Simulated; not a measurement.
## Band-structure calculation of LiCl

- system: LiCl (Fm-3m, 2 atoms in the cell)
- method: DFT, PBEsol, PAW with the program's default frozen-core files, scalar-relativistic, no spin polarisation

The structure derives from an entry of the Crystallography Open Database. It belongs to a series of runs on one base structure; here: functional pbesol, PAW files. Figures and captions count atoms from 1; the log counts them from 0 in places.

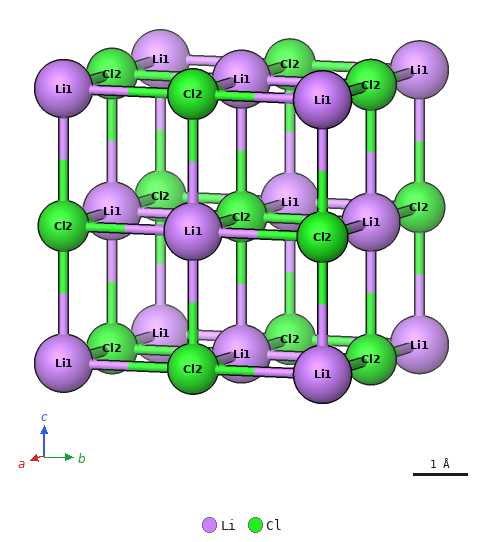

Fig. 1: The structure (ball-and-stick view of the cell 4 times as large as that of the calculation, set on its symmetry axes, seen slightly off an axis; atoms are numbered from 1 in the order of the input). An atom can appear more than once, as a periodic image.

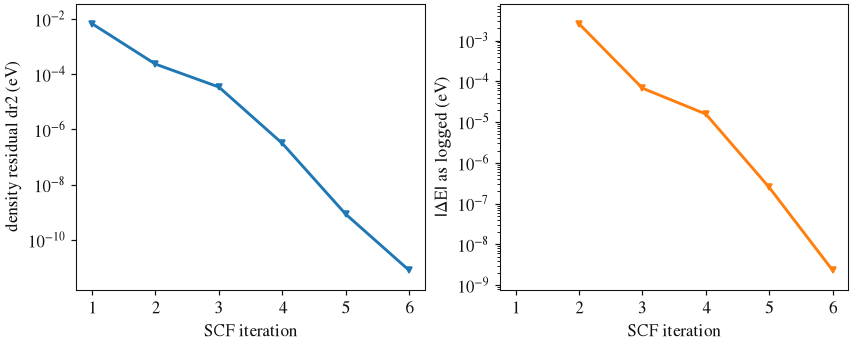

Fig. 2: Convergence of the self-consistent field: density residual dr2 and size of the energy change against the SCF iteration. The residual falls at every step.

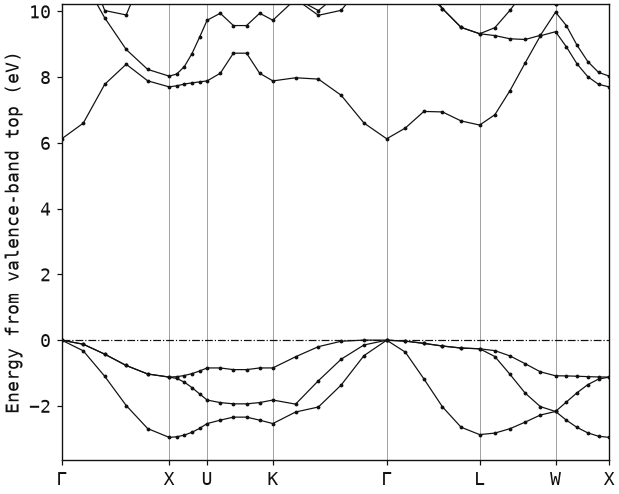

Fig. 3: Band structure along Γ–X–U–K–Γ–L–W–X, with energies from the valence-band top. There is a gap of 6.12 eV on this path, direct, at Γ.

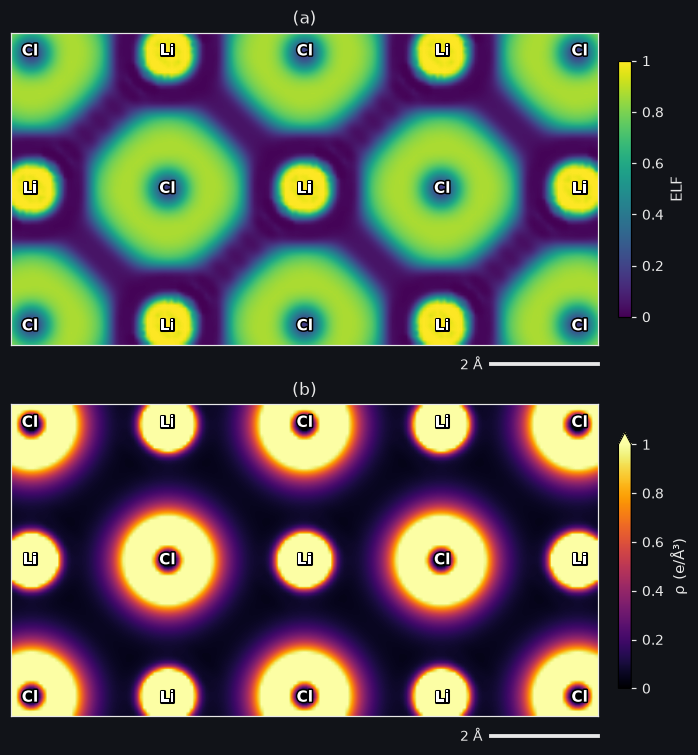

Fig. 4: (a) electron localisation function; (b) valence electron density on the (100) plane of the conventional cell. Li–Cl (2.56 Å): ρ is about 0.22 e/Å³ halfway; the ELF is about 0.75 at the midpoint, which marks ionic bonding with no shared pair. Away from the nuclei the density in this plane falls to 0.05 e/Å³ at its lowest. The strong features right at Li lie inside the PAW spheres (semicore, d or f shells) and say nothing about bonding. The fields are those of the smooth PAW valence density.

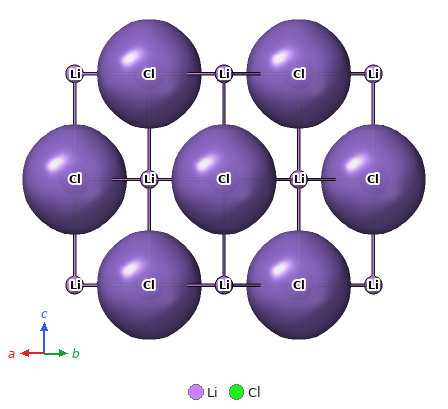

Fig. 5: Isosurface of the ELF at 0.65 (purple), seen along [110]. Only the valence region is drawn (cores and ρ < 0.01 e/Å³ removed). Sticks mark near contacts. The outline is the cell set on symmetry axes. Profiles from the grid: Li–Cl (2.56 Å): the ELF is about 0.75 at the midpoint, which marks ionic bonding with no shared pair.

The input that produced these results follows, with the program's output.

## Input
```yaml
crystal:
  lattice:
    - [0.0, 2.56476, 2.56476]
    - [2.56476, 0.0, 2.56476]
    - [2.56476, 2.56476, 0.0]
  atoms:
    - { symbol: Li, position: [0.0, 0.0, 0.0] }
    - { symbol: Cl, position: [0.5, 0.5, 0.5] }
kpoints:
  mp_grid: { grid: [9, 9, 9] }
  band_path:
    path:
      - [0.0, 0.0, 0.0]
      - [0.5, 0.0, 0.5]
      - [0.625, 0.25, 0.625]
      - [0.375, 0.375, 0.75]
      - [0.0, 0.0, 0.0]
      - [0.5, 0.5, 0.5]
      - [0.5, 0.25, 0.75]
      - [0.5, 0.0, 0.5]
    npoints: 5
scf:
  occupations: { method: fermi_dirac, width: 0.03 }
hamiltonian:
  xc: pbesol
  pseudopotentials: { kind: paw }
output:
  forces: true
  stress: true
  eigenvalues: true
  efg: { contact_densities: true }
  write_density: true
  write_potential: true
  elf: true
  volumetric_format: npy
```

Launch command:
```bash
dft run input.yaml --threads 1 --pin off --max-ram 2048MiB --backend cpu --events-out ev --progress --plain --runs-dir out
```

## Log
```
Engine: dft, x86_64-unknown-linux-gnu
Pseudopotentials: kind: paw
Pseudopotential: Li, paw, valence charge 3, recommended cutoff 420 eV (normal), Li.paw
Pseudopotential: Cl, paw, valence charge 7, recommended cutoff 420 eV (normal), Cl.paw
Functional definition: PBEsol
  exchange = pbesol_x
  correlation = pbesol_c
Crystal: 2 atoms, lattice volume = 33.742 Å³
Basis set: ecut = 420 eV, 645 PW (Γ), exchange–correlation on 50×50×50 points (8 copies of the dense FFT grid, shifted against one another)
Bands: 9, of which v1, the nominal top of the filled ones, is band 5 counted from 1 (4 counted from 0)
Symmetry: 48 space group operations
Space group: Fm-3m (ITA 225), of the structure as read, at distance tolerance 3.2e-5 Å
k-points: 35 of 729
Non-local potential: Li, projectors of the file, l = 0: 3, l = 1: 2, l = 2: 1
Non-local potential: Cl, projectors of the file, l = 0: 2, l = 1: 2, l = 2: 2
PAW form: soft (Blöchl's): semilocal exchange-correlation on the pseudo side does not see the compensation charge
PAW frozen core: Cl, regenerated for the run's functional, and the local potential with it (the file was generated under x = pbe(κ = 0.804, μ = 0.2195149727645171), c = pbe(β = 0.06672455060314922))
PAW one-centre angular grid: Li, 110 points (default); XC on 64 Gauss nodes
PAW one-centre angular grid: Cl, 110 points (default); XC on 64 Gauss nodes
Initial density: superposition of atomic densities (neutral atoms: chi_scale 0, normalization atom), corrected by the library's trained network
Initial wavefunctions: pseudopotential atomic-orbital guess
Functional: x = pbesol(κ = 0.804, μ = 0.12345679012345678), c = pbesol(β = 0.046)
SCF iter   1: F=—  HF=-1267.478992 eV  |F-HF|=—  |Δ(HF+E_count)|=         —  Δρ=3.86e-3  dr2=6.78e-3  ethr=1.77e-3  ⟨swp⟩=7.0  Hψ=2237  notcnv=0
preconditioner: auto → none  [insulator: Δε(μ)=6.087 eV  Ē_g=13.953 eV  σ=0.030 eV  W_gap=1.00  n_scr=8 (ndim 8)  ℏωp=18.1 eV  f_vac=0.000  D(μ)=0.00/eV (n_scr^D=0)  ε∞_Penn≈2.7]
SCF iter   2: F=—  HF=-1267.476390 eV  |F-HF|=—  |Δ(HF+E_count)|=   2.60e-3  Δρ=1.15e-3  dr2=2.33e-4  ethr=6.78e-5  ⟨swp⟩=2.8  Hψ=861  notcnv=0
SCF iter   3: F=—  HF=-1267.476322 eV  |F-HF|=—  |Δ(HF+E_count)|=   6.81e-5  Δρ=4.15e-4  dr2=3.45e-5  ethr=2.33e-6  ⟨swp⟩=2.0  Hψ=350  notcnv=0
SCF iter   4: F=—  HF=-1267.476306 eV  |F-HF|=—  |Δ(HF+E_count)|=   1.58e-5  Δρ=3.96e-5  dr2=3.15e-7  ethr=3.45e-7  ⟨swp⟩=2.1  Hψ=366  notcnv=0
iter 5 did not close the SCF: its close was put off for the readings that it lacked (scf_convergence_deferred on its scf_iter line)
SCF iter   5: F=-1267.476306 eV  HF=-1267.476306 eV  |F-HF|=1.90e-9  |Δ(HF+E_count)|=   2.51e-7  Δρ=2.54e-6  dr2=8.62e-10  ethr=3.15e-9  ⟨swp⟩=2.6  Hψ=495  notcnv=0
SCF iter   6: F=-1267.476306 eV  HF=-1267.476306 eV  |F-HF|=2.23e-11  |Δ(HF+E_count)|=   2.32e-9  Δρ=2.05e-7  dr2=7.99e-12  ethr=8.62e-12  ⟨swp⟩=4.0  Hψ=1391  notcnv=0
SCF 1 converged in 6 iterations: F = -1267.476306 eV  dr2 = 7.99e-12
  greatest PAW one-centre occupation: 0.999 electrons in one spin orbital (limit 2), on the Li atom at site 0 (counted from 0), in its partial waves of l = 0
NSCF: frozen V_eff on 36 k-points
SCF converged after 6 iterations
Free energy (F): -1267.476306 eV
Harris-Foulkes:  -1267.476306 eV  (|F-HF|=2.23e-11)
Internal energy: -1267.476306 eV  (E = F + TS)
E sigma→0 (E₀):  -1267.476306 eV
Fermi energy:    4.763559 eV
--- Per-component energies (eV) ---
  E_band       = -102.556483
  E_kinetic    = 183.045730
  E_local      = -324.195565  (includes V_loc(G=0)·N_el)
  E_nonlocal   = -4.224760
  E_hartree    = 93.880504
  E_xc         = -117.064681
  E_vxc        = -135.792761  (∫ρ·V_xc dr)
  E_paw        = -661.505146  (= ΣΔE_a)
  E_vpaw       = -9.150244  (= ΣTr[D̂ρ^β])
  E_aug_tail   = 0.000091  (compensation charges beyond the density's cutoff)
  E_ewald      = -437.490911
  E_core_change = 0.078432  (= ΣΔE_core)
  E_smearing   = -0.000000  (= −TS)
  E_closure    = 0.000000  (closes the sum)
  Σ components = -1267.476306   (vs F -1267.476306, Δ=0.00e0)
--- Forces (eV/Å), atoms counted from 1 ---
  atom   1  Li    -0.00000000     0.00000000     0.00000000
  atom   2  Cl     0.00000000    -0.00000000     0.00000000
  max |Σ_I F_I| component: 7.62e-30 eV/Å
--- Stress (GPa, compression-positive) ---
       -1.239153       0.000000      -0.000000
        0.000000      -1.239153       0.000000
       -0.000000       0.000000      -1.239153
  P = ⅓ Tr σ = -1.2392 GPa (-12.392 kbar)
--- PAW observables at the nuclei: V_zz in 10²¹ V/m², potentials from the cell's mean, atoms counted from 1 ---
  atom   1  Li V_zz =    -0.000000   η = 0.0000   by run symmetry: forbidden
            electrostatic potential = -164.790872 V   contact ρ = 92.810878 e/Å³
  atom   2  Cl V_zz =    +0.000000   η = 0.0000   by run symmetry: forbidden
            electrostatic potential = -1772.836130 V   contact ρ = 24015.892678 e/Å³
--- Band table (eV; the first three rows and the last of 35) ---
  k-point 0: bands = ["-41.1812", "-11.7386", "1.6539", "1.6539", "1.6539", "7.7810", "13.3039", "13.3039", "13.3039"]
  k-point 1: bands = ["-41.1808", "-11.6774", "1.2148", "1.6202", "1.6202", "8.1707", "12.6536", "13.2971", "13.2971"]
  k-point 2: bands = ["-41.1799", "-11.5154", "0.2793", "1.5389", "1.5389", "8.6612", "12.2936", "12.4093", "12.4093"]
  k-point 34: bands = ["-41.1773", "-10.9346", "-0.6648", "-0.3195", "0.6426", "10.8705", "11.3263", "11.5214", "12.6986"]
```

## File bands.tsv
```
# k_distance	band_0	band_1	band_2	band_3	band_4	band_5	band_6	band_7	band_8
# fermi_ev = 4.763559
# lock_threshold_ev = 1e-6
# [0, 0, 0] at k_distance = 0.000000
# [0.5, 0, 0.5] at k_distance = 1.224907
# [0.625, 0.25, 0.625] at k_distance = 1.657977
# [0.375, 0.375, 0.75] at k_distance = 2.408076
# [0, 0, 0] at k_distance = 3.707287
# [0.5, 0.5, 0.5] at k_distance = 4.768087
# [0.5, 0.25, 0.75] at k_distance = 5.634227
# [0.5, 0, 0.5] at k_distance = 6.246681
# levels_relative_to = fermi_ev
# free_energy_ev = -1267.476306
# largest_residual_norms_ev = 4.416e-4 8.879e-4 1.225e-3 8.162e-4 1.158e-3 1.287e-3 1.457e-3 9.588e-4 1.675e-3
0.000000	-45.944741	-16.502120	-3.109662	-3.109662	-3.109662	3.017425	8.540382	8.540382	8.540382
0.244981	-45.944362	-16.435317	-3.433498	-3.232133	-3.232133	3.492309	7.855221	8.605924	8.605924
0.489963	-45.943370	-16.249981	-4.208304	-3.535102	-3.535102	4.675169	6.696340	6.919568	8.927846
0.734944	-45.942162	-15.996402	-5.097293	-3.879452	-3.879452	5.284818	5.733913	6.784342	9.582126
0.979926	-45.941201	-15.766595	-5.798536	-4.137699	-4.137699	4.781203	5.128562	8.342260	10.418097
1.224907	-45.940833	-15.671730	-6.066391	-4.232150	-4.232150	4.595993	4.923499	9.163659	10.892154
1.311521	-45.940832	-15.672196	-6.049007	-4.272588	-4.220106	4.629028	4.987166	9.110583	10.664028
1.398135	-45.940833	-15.673970	-5.997136	-4.385835	-4.184426	4.681825	5.213124	8.959401	10.158115
1.484749	-45.940839	-15.678138	-5.911628	-4.550942	-4.126466	4.718596	5.604794	8.730736	9.577347
1.571363	-45.940859	-15.686362	-5.793939	-4.741191	-4.048508	4.748186	6.101859	8.450479	9.004867
1.657977	-45.940898	-15.700664	-5.646175	-4.930390	-3.953766	4.778128	6.623826	8.143937	8.474648
1.807997	-45.940927	-15.710167	-5.542450	-5.007699	-3.954264	5.010129	6.836126	7.756842	8.061802
1.958017	-45.940947	-15.716745	-5.450365	-5.046303	-4.005392	5.621461	6.462094	7.494663	7.764248
2.108037	-45.940947	-15.716745	-5.450365	-5.046303	-4.005392	5.621461	6.462094	7.494663	7.764248
2.258057	-45.940927	-15.710167	-5.542450	-5.007699	-3.954264	5.010129	6.836126	7.756842	8.061802
2.408076	-45.940898	-15.700664	-5.646175	-4.930390	-3.953766	4.778128	6.623826	8.143937	8.474648
2.667918	-45.941262	-15.798998	-5.294673	-5.054623	-3.614100	4.873624	7.270078	7.291920	7.500769
2.927760	-45.942095	-15.992491	-5.142522	-4.343094	-3.306491	4.833605	6.773819	6.917898	7.497263
3.187603	-45.943267	-16.232853	-4.474206	-3.688613	-3.141972	4.341685	6.925066	7.491662	7.818978
3.447445	-45.944318	-16.427953	-3.580646	-3.255211	-3.106343	3.498005	7.770563	8.439509	8.763141
3.707287	-45.944741	-16.502120	-3.109662	-3.109662	-3.109662	3.017425	8.540382	8.540382	8.540382
3.919447	-45.944455	-16.452291	-3.472071	-3.137220	-3.137220	3.343698	7.976798	8.560237	8.560237
4.131607	-45.943704	-16.316919	-4.286456	-3.206574	-3.206574	3.848855	7.497849	7.859197	7.859197
4.343767	-45.942777	-16.138538	-5.138633	-3.287119	-3.287119	3.834776	6.977784	6.977784	8.058267
4.555927	-45.942030	-15.983789	-5.757139	-3.348440	-3.348440	3.560441	6.406916	6.406916	9.140155
4.768087	-45.941740	-15.921862	-5.982262	-3.371014	-3.371014	3.435230	6.212425	6.212425	9.705340
4.941315	-45.941653	-15.899979	-5.935674	-3.606842	-3.427517	3.749084	6.157538	6.396838	9.448099
5.114543	-45.941422	-15.841593	-5.801723	-4.149710	-3.588800	4.484868	6.059547	6.927192	8.815481
5.287771	-45.941134	-15.767099	-5.601247	-4.721465	-3.825694	5.327874	6.038149	7.548684	8.070618
5.460999	-45.940904	-15.704808	-5.386174	-5.131150	-4.072243	6.151357	6.165183	7.418924	7.601131
5.634227	-45.940818	-15.680506	-5.278271	-5.278271	-4.192619	6.274699	6.868905	7.105191	7.105191
5.756718	-45.940817	-15.679669	-5.541770	-4.991549	-4.196381	5.817745	6.462382	7.462821	7.734167
5.879209	-45.940821	-15.677478	-5.763005	-4.708201	-4.206242	5.294491	5.862363	8.299873	8.387235
6.001699	-45.940828	-15.674767	-5.929054	-4.462555	-4.218458	4.908157	5.367572	8.756374	9.401981
6.124190	-45.940833	-15.672571	-6.031696	-4.293027	-4.228362	4.674195	5.039005	9.057627	10.378897
6.246681	-45.940833	-15.671730	-6.066391	-4.232150	-4.232150	4.595993	4.923499	9.163659	10.892154
```

## Summary

```csv
quantity,value
outcome,converged
space group (tolerance 0.01 Å),Fm-3m (225)
electrons treated,10
free energy,−1267.4763 eV
Fermi energy,4.764 eV
gap on the k-point mesh,6.13 eV
pressure,−1.24 GPa
field gradient V_zz (10²¹ V/m²),zero at all sites
largest force (length of the vector),under 0.001 eV/Å
hardware,"1 thread of Intel Xeon (Granite Rapids), 32 GiB of memory available, shared host"
wall time,1.3 s
peak memory,0.37 GiB
```
